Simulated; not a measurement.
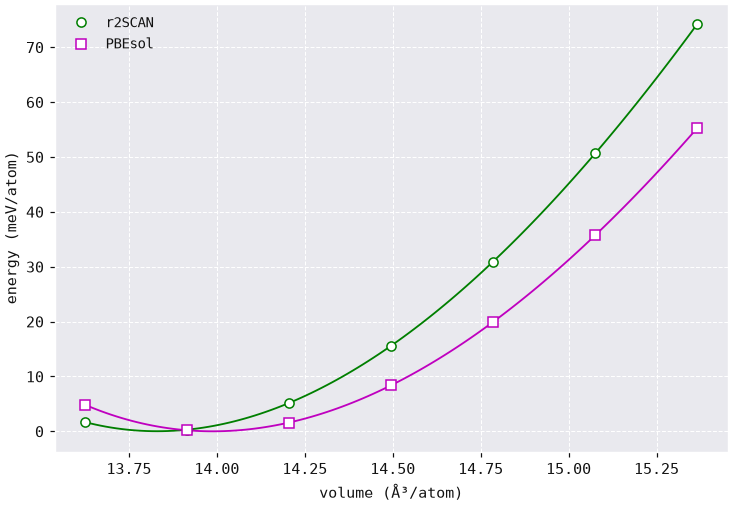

The figure shows the energy against volume, with one curve for each functional, for SnO₂ (space group R-3m).

Computed with an electronic-structure code: plane-wave DFT, no spin polarisation; energies at scaled volumes of the given cell, shape and fractions fixed, counted from the fit's minimum, third-order Birch-Murnaghan fit. All runs: no spin polarisation.

k mesh 10×10×10; occupations Fermi–Dirac; smearing width 0.05 eV; potentials built-in PAW.

Settings that differ: r2SCAN: density cutoff 2000 eV, wave cutoff 500 eV; PBEsol: density cutoff 1680 eV, wave cutoff 420 eV.

> Order the curves by fitted equilibrium volume, smallest first.

r2SCAN 13.830, PBEsol 13.988 Å³/atom.

> Order the curves by fitted bulk modulus, smallest first.

PBEsol 156.4, r2SCAN 170.6 GPa.

Keep in mind: shape and atomic fractions are frozen while scaling, which makes layered, chain and framework solids too stiff.

The computed values:

r2SCAN:
```
volume (Å³/atom)  energy (meV/atom)
           13.63               1.65
           13.92               0.28
           14.21               5.17
           14.50              15.60
           14.79              30.94
           15.08              50.64
           15.37              74.20
```

PBEsol:
```
volume (Å³/atom)  energy (meV/atom)
           13.63               4.81
           13.92               0.19
           14.21               1.60
           14.50               8.40
           14.79              19.93
           15.08              35.72
           15.37              55.23
```

Wall times with 3 atoms in the input: PBEsol single point (7 runs), 3.2 to 6.1 s each; r2SCAN single point (7 runs), 6.1 to 13 s each; PBEsol equation of state, 33 s; r2SCAN equation of state, 64 s. They ran on one thread of Intel Xeon at 2.3 GHz. This isn't a like-for-like benchmark. The hosts were shared, and the program was a development build.
